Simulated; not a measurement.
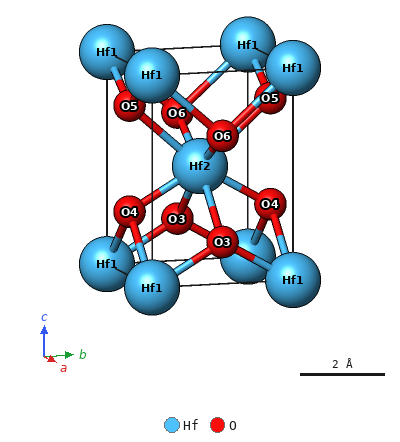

Fig. 1: The structure as given in the input (ball-and-stick view of the cell of the calculation, seen slightly off an axis; atoms are numbered from 1 in the order of the input). An atom can appear more than once, as a periodic image.

## What a change does: geometry relaxation on HfO2

System: HfO2 (P4₂/nmc, 6 atoms in the cell).
Method of run A: Kohn-Sham DFT of a periodic cell, revPBE with D4, built-in PAW, no spin polarisation.

The structure derives from a Materials Project entry. Text and figures count atoms from 1; the logs count them from 0 in places.

Input file, run A:
```yaml
crystal:
  lattice:
    - [3.55801933, 0.0, 0.0]
    - [0.0, 3.55801933, 0.0]
    - [0.0, 0.0, 5.17186121]
  atoms:
    - { symbol: Hf, position: [0.0, 0.0, 0.0] }
    - { symbol: Hf, position: [0.5, 0.5, 0.5] }
    - { symbol: O, position: [0.0, 0.5, 0.19720788] }
    - { symbol: O, position: [0.5, 0.0, 0.30279212] }
    - { symbol: O, position: [0.5, 0.0, 0.80279212] }
    - { symbol: O, position: [0.0, 0.5, 0.69720788] }
hamiltonian:
  xc: revpbe
  pseudopotentials: { kind: paw }
  dispersion: d4
kpoints:
  mp_grid: { grid: [8, 8, 5] }
scf:
  occupations: { method: fermi_dirac, width: 0.05 }
output:
  forces: true
  stress: true
relax:
  f_tol: 0.01
  max_steps: 40
  cell: { stress_tol: 0.05 }
```

Command:
```bash
dft run input.yaml --threads 2 --pin off --max-ram 5632MiB --backend cpu --events-out ev --progress --plain --runs-dir out
```

Hardware: 2 threads of Intel Xeon (Sapphire Rapids), 16 GiB of memory available, shared host.

Output, shortened to warnings, some set-up lines, iterations and results (run A):
```
Basis set: ecut = 420 eV, 1277 PW (Γ), exchange–correlation on 48×48×72 points (8 copies of the dense FFT grid, shifted against one another)
Symmetry: 16 space group operations
k-points: 45 of 320
Initial density: superposition of atomic densities (neutral atoms: chi_scale 0, normalization atom), corrected by the library's trained network
[...]
SCF iter   1: F=—  HF=-33747.653895 eV  |F-HF|=—  |Δ(HF+E_count)|=         —  Δρ=4.05e-3  dr2=6.08e-3  ethr=1.77e-3  ⟨swp⟩=5.9  Hψ=6705  notcnv=0
SCF iter   2: F=—  HF=-33747.654642 eV  |F-HF|=—  |Δ(HF+E_count)|=   7.47e-4  Δρ=2.16e-3  dr2=1.46e-3  ethr=8.00e-6  ⟨swp⟩=2.0  Hψ=3677  notcnv=0
SCF iter   3: F=—  HF=-33747.655227 eV  |F-HF|=—  |Δ(HF+E_count)|=   5.85e-4  Δρ=7.45e-4  dr2=4.11e-4  ethr=1.92e-6  ⟨swp⟩=2.3  Hψ=2654  notcnv=0
SCF iter   4: F=—  HF=-33747.655333 eV  |F-HF|=—  |Δ(HF+E_count)|=   1.07e-4  Δρ=2.46e-4  dr2=3.75e-5  ethr=5.41e-7  ⟨swp⟩=2.0  Hψ=3259  notcnv=0
SCF iter   5: F=—  HF=-33747.655141 eV  |F-HF|=—  |Δ(HF+E_count)|=   1.93e-4  Δρ=9.35e-5  dr2=5.60e-6  ethr=4.93e-8  ⟨swp⟩=2.0  Hψ=3619  notcnv=0
[... 47 lines ...]
SCF iter   4: F=—  HF=-33747.691068 eV  |F-HF|=—  |Δ(HF+E_count)|=   2.94e-8  Δρ=2.00e-6  dr2=2.59e-9  ethr=2.20e-11  ⟨swp⟩=2.0  Hψ=3408  notcnv=0
SCF iter   5: F=—  HF=-33747.691068 eV  |F-HF|=—  |Δ(HF+E_count)|=   3.27e-9  Δρ=1.19e-6  dr2=6.45e-10  ethr=3.40e-12  ⟨swp⟩=2.0  Hψ=3412  notcnv=0
SCF iter   6: F=-33747.691068 eV  HF=-33747.691068 eV  |F-HF|=7.28e-11  |Δ(HF+E_count)|=  5.68e-10  Δρ=2.88e-7  dr2=3.45e-11  ethr=1.00e-12  ⟨swp⟩=3.6  Hψ=9273  notcnv=0
SCF 7 converged in 6 iterations: F = -33747.691068 eV  dr2 = 3.45e-11
relax step   7: F+E_penalty+E_count = -33747.69106839 eV  Δ(F+E_penalty+E_count) = -3.300e-4 eV  max|allowed force component| = 6.813e-4 eV/Å  Δτ_max = 0.0000 Å  P = +0.018 …
basis re-selected at this cell: Δ(F+E_penalty+E_count) = -3.300e-4 eV, ΔP = +0.004 GPa vs the last step (what re-selecting the basis moved, of the pressure what is left beyond the Pulay correction that the steps carried, after the strain that the cell walked since its last selection, with what the …
SCF converged after 6 iterations
Free energy (F): -33747.691068 eV
Harris-Foulkes:  -33747.691068 eV  (|F-HF|=7.28e-11)
Internal energy: -33747.691068 eV  (E = F + TS)
E sigma→0 (E₀):  -33747.691068 eV
Fermi energy:    17.184688 eV
--- Per-component energies (eV) ---
  E_band       = 59.041995
  E_kinetic    = 1546.128148
  E_local      = -11757.337745  (includes V_loc(G=0)·N_el)
  E_nonlocal   = -2298.973666
  E_hartree    = 5384.134049
  E_xc         = -897.679137
  E_vxc        = -910.549536  (∫ρ·V_xc dr)
  E_paw        = -14507.486830  (= ΣΔE_a)
  E_vpaw       = 2711.496270  (= ΣTr[D̂ρ^β])
  E_aug_tail   = 0.010046  (compensation charges beyond the density's cutoff)
  E_ewald      = -11213.992422
  E_disp       = -2.167281  (pairwise vdW)
  E_core_change = -0.326231  (= ΣΔE_core)
  E_smearing   = -0.000000  (= −TS)
  E_closure    = 0.000000  (closes the sum)
  Σ components = -33747.691068   (vs F -33747.691068, Δ=0.00e0)
--- Forces (eV/Å), atoms counted from 1 ---
  atom   1  Hf     0.00000000     0.00000000     0.00000000
  atom   2  Hf     0.00000000     0.00000000    -0.00000000
  atom   3  O      0.00000000     0.00000000    -0.00068133
  atom   4  O      0.00000000     0.00000000     0.00068133
  atom   5  O      0.00000000     0.00000000     0.00068133
  atom   6  O      0.00000000     0.00000000    -0.00068133
  max |Σ_I F_I| component: 0.00e0 eV/Å
--- Stress (GPa, compression-positive) ---
        0.019613       0.000000       0.000000
        0.000000       0.019613       0.000000
        0.000000       0.000000       0.013535
  P = ⅓ Tr σ = 0.0176 GPa (0.176 kbar)
--- Relaxed structure (5 steps of the walk, 5 accepted, 2 SCFs on fresh bases) ---
  F+E_penalty+E_count = -33747.69106839 eV   max|allowed force component| = 6.813e-4 eV/Å   (the final SCF, on the basis selected at the relaxed cell)
  cell:  # Å, volume = 67.4101 Å³
    - [3.5892867424441155, 3.2974148308813365e-34, 0.0]
    - [3.2974148308813365e-34, 3.5892867424441155, 0.0]
    - [0.0, 0.0, 5.232495665723232]
  atoms:
[...]
```

The input of run B differs as follows (lines with − go, lines with + come):
```diff
-  xc: revpbe
+  xc: blyp
```

What does this change do to the results?

The total energies belong to different methods, so their difference says nothing on which is more stable or more accurate. The volume per atom goes from 11.24 to 11.44 Å³. The functional changes from revPBE to BLYP. The SCF takes 64 iterations over all geometry steps against 43. On the same kind of shared host run B took about 1.4 times as long.

Output, shortened to warnings, some set-up lines, iterations and results (run B):
```
Basis set: ecut = 420 eV, 1277 PW (Γ), exchange–correlation on 48×48×72 points (8 copies of the dense FFT grid, shifted against one another)
Symmetry: 16 space group operations
k-points: 45 of 320
Initial density: superposition of atomic densities (neutral atoms: chi_scale 0, normalization atom), corrected by the library's trained network
[...]
SCF iter   1: F=—  HF=-33780.899285 eV  |F-HF|=—  |Δ(HF+E_count)|=         —  Δρ=2.38e-2  dr2=2.63e-1  ethr=1.77e-3  ⟨swp⟩=5.8  Hψ=6663  notcnv=0
SCF iter   2: F=—  HF=-33780.828698 eV  |F-HF|=—  |Δ(HF+E_count)|=   7.06e-2  Δρ=3.25e-3  dr2=5.00e-3  ethr=3.46e-4  ⟨swp⟩=2.0  Hψ=3923  notcnv=0  defer=164
SCF iter   3: F=—  HF=-33780.828008 eV  |F-HF|=—  |Δ(HF+E_count)|=   6.91e-4  Δρ=1.66e-3  dr2=1.41e-3  ethr=6.57e-6  ⟨swp⟩=2.0  Hψ=3126  notcnv=0  defer=164
SCF iter   4: F=—  HF=-33780.828144 eV  |F-HF|=—  |Δ(HF+E_count)|=   1.36e-4  Δρ=8.25e-4  dr2=5.17e-4  ethr=1.86e-6  ⟨swp⟩=2.3  Hψ=3631  notcnv=0  defer=164
SCF iter   5: F=—  HF=-33780.828131 eV  |F-HF|=—  |Δ(HF+E_count)|=   1.29e-5  Δρ=2.00e-4  dr2=2.48e-5  ethr=6.80e-7  ⟨swp⟩=3.0  Hψ=3598  notcnv=0  defer=164
[... 74 lines ...]
SCF iter   4: F=—  HF=-33780.917539 eV  |F-HF|=—  |Δ(HF+E_count)|=   9.74e-9  Δρ=6.81e-7  dr2=1.62e-10  ethr=8.34e-12  ⟨swp⟩=2.0  Hψ=3420  notcnv=0
SCF iter   5: F=—  HF=-33780.917539 eV  |F-HF|=—  |Δ(HF+E_count)|=  3.49e-10  Δρ=3.08e-7  dr2=6.69e-11  ethr=1.00e-12  ⟨swp⟩=5.4  Hψ=8834  notcnv=0
SCF iter   6: F=-33780.917539 eV  HF=-33780.917539 eV  |F-HF|=7.28e-12  |Δ(HF+E_count)|=  4.37e-11  Δρ=1.67e-7  dr2=1.69e-11  ethr=1.00e-12  ⟨swp⟩=4.0  Hψ=7081  notcnv=0
SCF 10 converged in 6 iterations: F = -33780.917539 eV  dr2 = 1.69e-11
relax step  10: F+E_penalty+E_count = -33780.91753889 eV  Δ(F+E_penalty+E_count) = -1.147e-3 eV  max|allowed force component| = 1.192e-4 eV/Å  Δτ_max = 0.0000 Å  P = +0.011 …
basis re-selected at this cell: Δ(F+E_penalty+E_count) = -1.147e-3 eV, ΔP = +0.011 GPa vs the last step (what re-selecting the basis moved, of the pressure what is left beyond the Pulay correction that the steps carried, after the strain that the cell walked since its last selection, with what the …
SCF converged after 6 iterations
Free energy (F): -33780.917539 eV
Harris-Foulkes:  -33780.917539 eV  (|F-HF|=7.28e-12)
Internal energy: -33780.917539 eV  (E = F + TS)
E sigma→0 (E₀):  -33780.917539 eV
Fermi energy:    17.028123 eV
--- Per-component energies (eV) ---
  E_band       = 49.572693
  E_kinetic    = 1544.042525
  E_local      = -11874.290446  (includes V_loc(G=0)·N_el)
  E_nonlocal   = -2293.992496
  E_hartree    = 5428.360304
  E_xc         = -888.018055
  E_vxc        = -895.948069  (∫ρ·V_xc dr)
  E_paw        = -14552.211259  (= ΣΔE_a)
  E_vpaw       = 2713.030074  (= ΣTr[D̂ρ^β])
  E_aug_tail   = 0.010309  (compensation charges beyond the density's cutoff)
  E_ewald      = -11142.910802
  E_disp       = -2.081900  (pairwise vdW)
  E_core_change = 0.174282  (= ΣΔE_core)
  E_smearing   = -0.000000  (= −TS)
  E_closure    = -0.000000  (closes the sum)
  Σ components = -33780.917539   (vs F -33780.917539, Δ=0.00e0)
--- Forces (eV/Å), atoms counted from 1 ---
  atom   1  Hf     0.00000000     0.00000000    -0.00000000
  atom   2  Hf     0.00000000     0.00000000     0.00000000
  atom   3  O      0.00000000     0.00000000     0.00011919
  atom   4  O      0.00000000     0.00000000    -0.00011919
  atom   5  O      0.00000000     0.00000000    -0.00011919
  atom   6  O      0.00000000     0.00000000     0.00011919
  max |Σ_I F_I| component: 4.16e-17 eV/Å
--- Stress (GPa, compression-positive) ---
        0.008685       0.000000       0.000000
        0.000000       0.008685       0.000000
        0.000000       0.000000       0.014284
  P = ⅓ Tr σ = 0.0106 GPa (0.106 kbar)
--- Relaxed structure (8 steps of the walk, 7 accepted, 2 SCFs on fresh bases) ---
  F+E_penalty+E_count = -33780.91753889 eV   max|allowed force component| = 1.192e-4 eV/Å   (the final SCF, on the basis selected at the relaxed cell)
  cell:  # Å, volume = 68.6156 Å³
    - [3.6058528238627847, -7.571103539183732e-35, 0.0]
    - [-7.571103539183732e-35, 3.6058528238627847, 0.0]
    - [0.0, 0.0, 5.277239884304091]
  atoms:
[...]
```

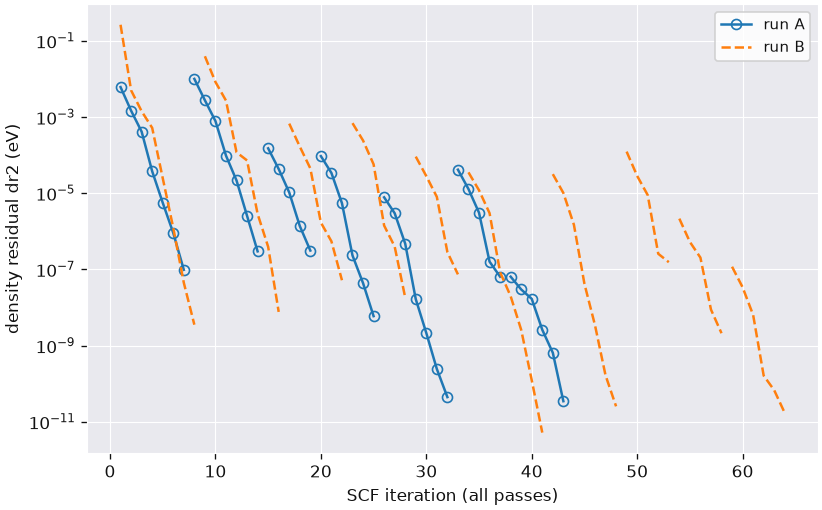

Fig. 2: Convergence of the two runs: density residual dr2 against the SCF iteration. A break in a curve parts two SCF passes. Run A takes 43 iterations in all, and run B takes 64.

The two runs side by side:

| quantity | run A | run B |
| --- | --- | --- |
| outcome | converged | converged |
| free energy per atom (eV) | −5624.6152 | −5630.1529 |
| pressure (GPa) | 0.02 | 0.01 |
| volume per atom (Å³) | 11.24 | 11.44 |
| largest force (eV/Å) | 0.001 | 0.000 |
| SCF iterations | 43 | 64 |
| irreducible k-points | 45 | 45 |
| wall time (shared host) | 27 s | 38 s |

For both runs: Points of doubt noted for this run: forces on files of another functional. Spin–orbit coupling is left out, which matters for Hf.
